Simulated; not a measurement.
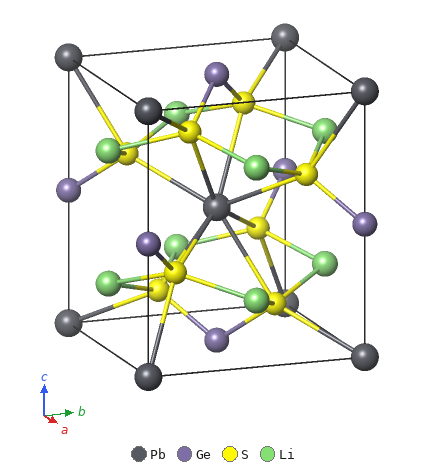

View slightly off an axis, drawn as a ball-and-stick model. One conventional unit cell is outlined, and atoms on its boundary appear in each equivalent place. Cell: a = 6.49 Å, b = 6.49 Å, c = 7.73 Å, α = 90.00°, β = 90.00°, γ = 90.00°.

About the cell: it is a measured structure from the Crystallography Open Database, scaled to 98.7 % of the listed volume, and it is unrelaxed. An electronic-structure calculation with the program was run on it.

Q: What can be read from this drawing?

A: The structure is one of Li₂GePbS₄. The structure has I-42m (No. 121) symmetry and a body-centred tetragonal lattice. It has 16 atoms to the cell (4 Li, 2 Ge, 2 Pb, 8 S). Pb bonds to eight S at about 3.1 to 3.2 Å. Each Ge has four S in a tetrahedral arrangement at about 2.2 Å. The neighbours of S are two Pb, two Li and one Ge (about 3.1 to 3.2 Å to Pb, 2.4 Å to Li, 2.2 Å to Ge). Li bonds to four S at about 2.4 Å. The bonds build a three-dimensional framework.

Computational set-up: unnamed code, DFT, PAW plane waves, PBE0, a 420 eV plane-wave basis, k-points about 0.46 Å⁻¹ apart, Gaussian smearing of 0.012 eV, no spin polarisation.

Q: Is it conducting or gapped at this level?

A: An insulator at this level, with a gap of 3.91 eV on the k-mesh.

Q: What does a Bader analysis give?

A: Li +0.88 e; Ge +1.50 e; Pb +1.17 e; S -1.11 e.

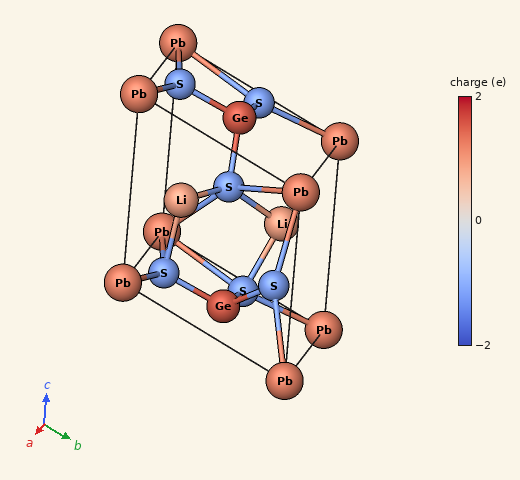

The atoms coloured by those charges. The run's cell of 8 atoms is drawn, so axes and origin can differ from the first picture.

Q: Is this the optimised geometry for these settings?

A: No. The largest force is 0.10 eV/Å, on S. The pressure is 1.1 GPa, so the cell would expand.

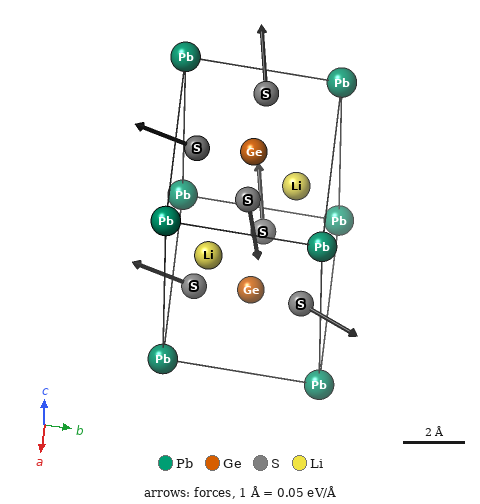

The forces as arrows. The run's cell of 8 atoms is drawn, so axes and origin can differ from the first picture.

Timing: the run behind this (8 atoms in its input) needed 50 s (wall time) on 2 threads (processor not recorded). The program was a development build.
